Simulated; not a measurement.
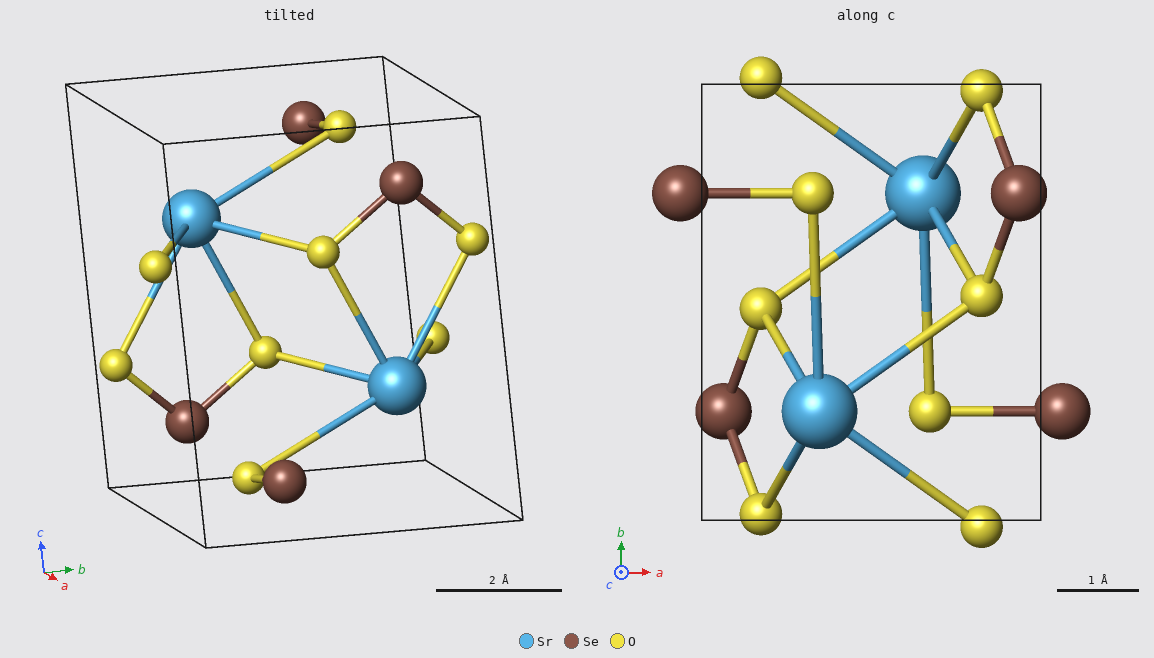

Structure drawing (ball-and-stick), viewed slightly off an axis and along the c axis. The lines enclose the conventional unit cell; boundary atoms appear with their images. Cell: a = 4.43 Å, b = 5.44 Å, c = 6.53 Å, α = 90.00°, β = 107.42°, γ = 90.00°.

Shown is a measured structure from the Crystallography Open Database, scaled to 98.1 % of the listed volume, as it stood before any relaxation. A calculation with the program used it as input.

### What can be read from this drawing?

Formula: SrSeO3. The atoms follow space group P2_1/m (No. 11); the Bravais lattice is primitive monoclinic. One cell contains 2 Sr, 2 Se, 6 O, 10 atoms in all. Taking every contact within bonding distance, one finds Sr 9, Se 3 and O 4.

The calculation: unnamed code, DFT, PAW plane waves, PBE, with wavefunction cutoff 420 eV, k-points about 0.25 Å⁻¹ apart, Fermi-Dirac smearing of 0.1 eV, no spin polarisation.

### Does it come out as a metal, or with a gap?

An insulator at this level, with a gap of 3.93 eV on the k-mesh.

### What charge does Bader's analysis assign to each element?

Sr +1.65 e; Se +1.99 e; O -1.22 e.

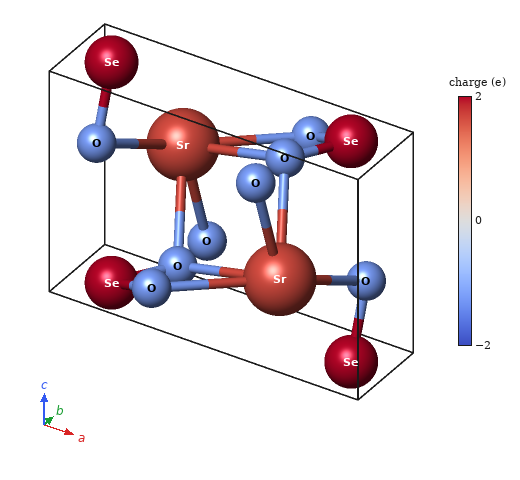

The atoms coloured by those charges. The run's cell of 10 atoms is drawn, so axes and origin can differ from the first picture.

### Are forces and stress small enough to call this relaxed?

No. The largest force is 2.02 eV/Å. The pressure is 8.8 GPa, so the cell would expand.

Run time: the run behind this (10 atoms in its input) took 78 s (wall time) on one thread (processor not recorded). The program was a development build.
